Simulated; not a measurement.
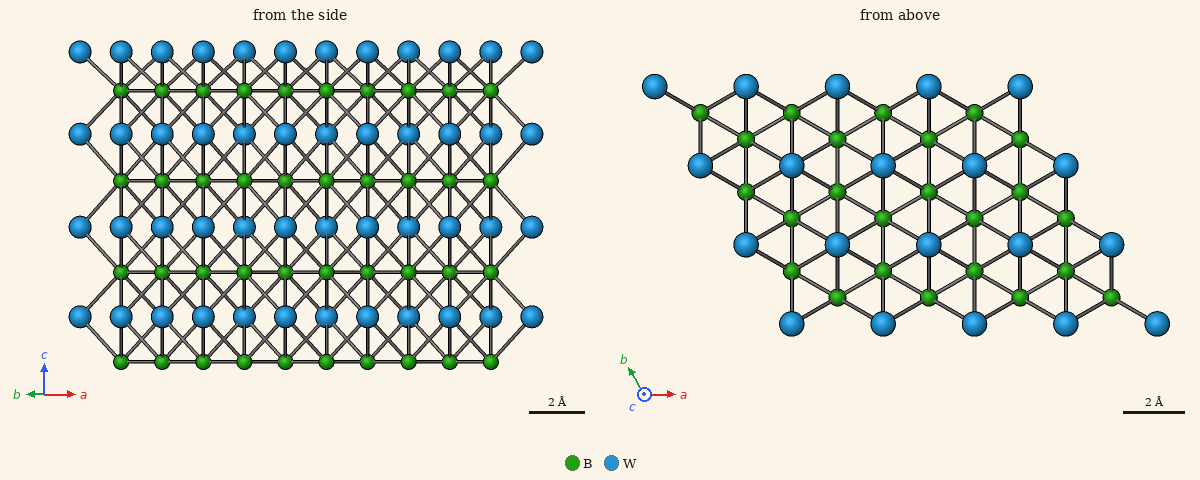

A ball-and-stick picture of a periodic slab, seen from the side and from above. The surface normal points up in side views; the vacuum is left out. 4×3 cells are drawn in the plane, with atoms at the edges repeated.

The cell holds 8 B, 4 W. The slab was cut from bulk B2W (P6/mmm).

Are the two faces alike, and what ends them?

Answer. The top face ends in W, the bottom face in B. The faces differ, so the slab can carry a dipole.

What is the thickness of the slab?

Answer. About 11 Å from the lowest to the highest atom.

Name the atomic layers in order from the top face down.

Answer. Eight planes: W / B / W / B / W / B / W / B.

Which (hkl) is this?

Answer. (0 0 1).

Method used: unnamed code, DFT r2SCAN, scalar-relativistic, plane waves, PAW. It ran with 500 eV cutoff, the zone sampled with 12×12×1 points, Gaussian smearing of 0.1 eV, no spin polarisation.

What is the work function on either side?

Answer. 4.83 eV at the top and 5.96 eV at the bottom.

The structure comes from a structure based on an entry of the Crystallography Open Database, from which, or from its relaxed cell, a slab was cut. The atoms were relaxed in a fixed cell with DFT r2SCAN, scalar-relativistic, plane waves, PAW.

Timing: the r2SCAN relaxation behind this (12 atoms in its input) took 5.3 min (wall time) on one thread (processor not recorded). The program was a development build.
